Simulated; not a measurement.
**ZnSe$_{2}$: density, localisation and related maps**

```yaml
crystal:
  lattice:
    - [6.44642, 0.00000, 0.00000]
    - [0.00000, 6.44642, 0.00000]
    - [0.00000, 0.00000, 6.44642]
  atoms:
    - { symbol: Zn, position: [0.50000, 0.50000, 0.00000] }
    - { symbol: Zn, position: [0.50000, 0.00000, 0.50000] }
    - { symbol: Zn, position: [0.00000, 0.50000, 0.50000] }
    - { symbol: Zn, position: [0.00000, 0.00000, 0.00000] }
    - { symbol: Se, position: [0.10762, 0.89238, 0.39238] }
    - { symbol: Se, position: [0.89238, 0.39238, 0.10762] }
    - { symbol: Se, position: [0.39238, 0.10762, 0.89238] }
    - { symbol: Se, position: [0.60762, 0.60762, 0.60762] }
    - { symbol: Se, position: [0.89238, 0.10762, 0.60762] }
    - { symbol: Se, position: [0.10762, 0.60762, 0.89238] }
    - { symbol: Se, position: [0.60762, 0.89238, 0.10762] }
    - { symbol: Se, position: [0.39238, 0.39238, 0.39238] }
```

Space group Pa-3; a cell that goes back to a database of computed crystals (as listed there, or changed since), not necessarily the ambient phase; computed pressure about −2 GPa in this cell.

These are results of DFT PBE, scalar-relativistic, plane waves, PAW, not measurements.

Core electrons are frozen (PAW), and the valence fields are smoothed inside the atomic spheres.

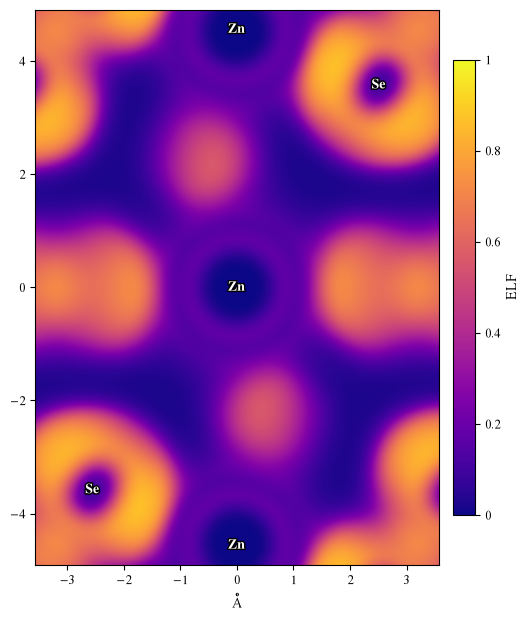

Figure 1. ELF on the (101) plane of the conventional cell.

### Describe what can be read from this map.

Atoms in the plane: Zn and Se.
Zn–Se (2.71 Å): the ELF is about 0.55 at the midpoint and 0.15 at its lowest between the atoms.

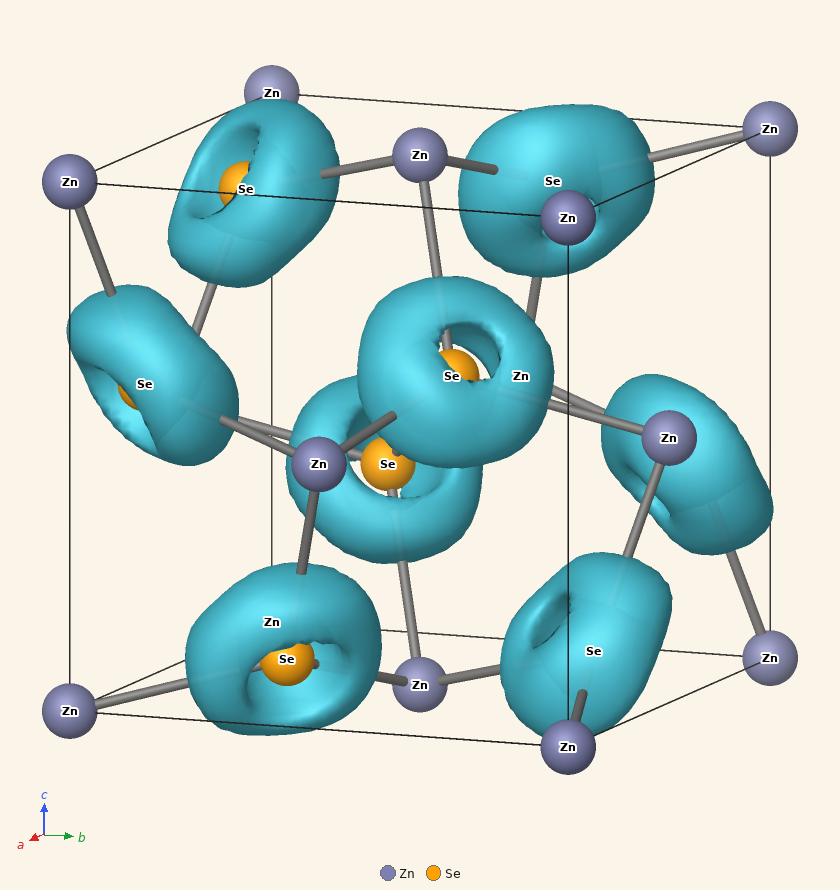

Figure 2. Isosurface of the ELF at 0.75 (cyan), seen slightly off an axis. Only the valence region is drawn (cores and ρ < 0.01 e/Å³ removed). Sticks mark near contacts.

### What do the ELF domains correspond to?

The ELF exceeds this value in eight regions wrapped around Se (the valence shell of each), counted in one cell of 12 atoms. Regions shared between cells count once. Along the contacts the grid gives the following. Se–Se (2.40 Å): the ELF peaks at about 0.70 between the atoms.

### Does the calculation make it a metal, or give it a gap?

It is gapped, with a Kohn–Sham gap of 0.80 eV at the computed k-points, an upper bound to the gap of this method.

The run behind this (12 atoms in its input) took 98 s (wall time) on 2 threads of AMD EPYC (Zen 3), with a peak memory of 0.82 GiB. Launch command: `dft run input.yaml --threads 2 --pin off --max-ram 5120MiB --backend cpu --events-out ev --progress --plain --runs-dir out`. The host was shared, so the time is rough. The program was a development build.
